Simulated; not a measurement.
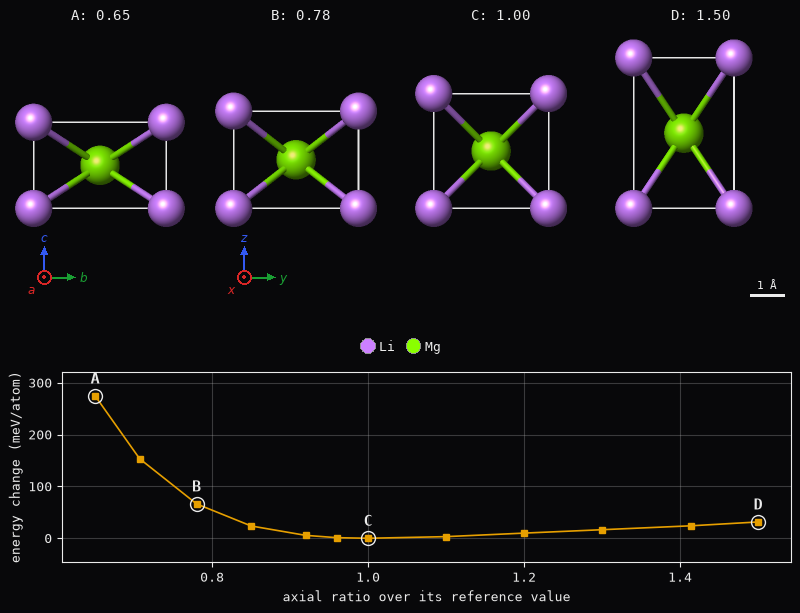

Energy scan for a crystal of LiMg (Pm-3m), in which the ratio of the cell's length along z to its lengths across, counted as 1 for the reference, is changed at fixed volume (a tetragonal or Bain path), with the atoms kept at their fractional coordinates. x, y and z are the Cartesian axes of the input. The lettered frames are marked on the plot. Style: ball-and-stick. Shown: the cell of the calculation, along the a axis.

Level of theory: DFT LDA, scalar-relativistic, plane waves, PAW. Settings: plane-wave cutoff 420 eV; k-point mesh 16 × 16 × 16; occupations gaussian; smearing width 0.15 eV; no spin polarisation. Energies (free energies at the smearing named) are counted from the cell as listed in its source, which wasn't relaxed.

Q: Read off the main features of the energy profile.

A: Of the computed points the lowest is at the relative ratio 1.00, 0.0 meV/atom. The end points stand at 274.7 meV/atom (0.65) and 31.5 meV/atom (1.50). The unrelaxed reference is under a pressure of −1.4 GPa. The distortion takes the space group from Pm-3m to P4/mmm. At the relative ratio 1.50 the cell of the drawing goes a 3.415 → 2.984 Å, b 3.415 → 2.984 Å, c 3.415 → 4.475 Å.

Time and hardware: 12 of the runs behind this (LDA single point; inputs of 2 atoms) took 3.7 to 14 s of wall time each (median 9.5 s), on one thread (processor not recorded). The program was a development build.
